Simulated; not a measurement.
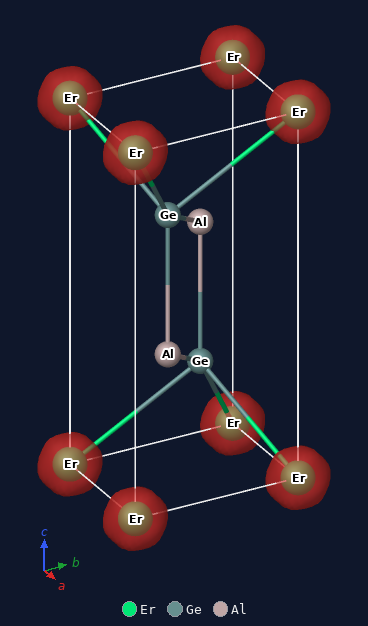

The picture shows: ErAl$_{2}$Ge$_{2}$. Isosurface of the spin density (up minus down) at +0.8 e/Å³ (red), seen slightly off an axis. Sticks mark near contacts.

Space group P-3m1; a structure from a database of computed crystals, not necessarily the ambient phase; the SCF solution may not be the lowest one; no Hubbard U on the f states and no spin–orbit coupling; spin-polarised.

Computed with Kohn-Sham DFT of a periodic cell, RPBE, built-in PAW.

In a PAW calculation such maps are meaningful between the atoms, not at the nuclei.

```
Er Ge Al
1.0
     4.28842    0.00000    0.00000
    -2.14421    3.71388    0.00000
     0.00000    0.00000    6.88786
Er Ge Al
1 2 2
Direct
  0.00000 0.00000 0.00000
  0.33333 0.66667 0.25733
  0.66667 0.33333 0.74267
  0.33333 0.66667 0.63762
  0.66667 0.33333 0.36238
```

Describe the spin distribution.

Answer. The spin density sits on Er: +2.5 μB in one cell of 5 atoms: parallel moments, as they must be, since the calculation's own cell holds one magnetic site. The cell of the calculation (5 atoms) carries 2.4 μB of net spin moment.

Run time: the RPBE cell relaxation behind this (5 atoms in its input) took 59 s (wall time) on 2 threads of Intel Xeon Platinum 8488C (Sapphire Rapids), with a peak memory of 0.64 GiB. The host was shared, so the time is rough. The program was a development build.
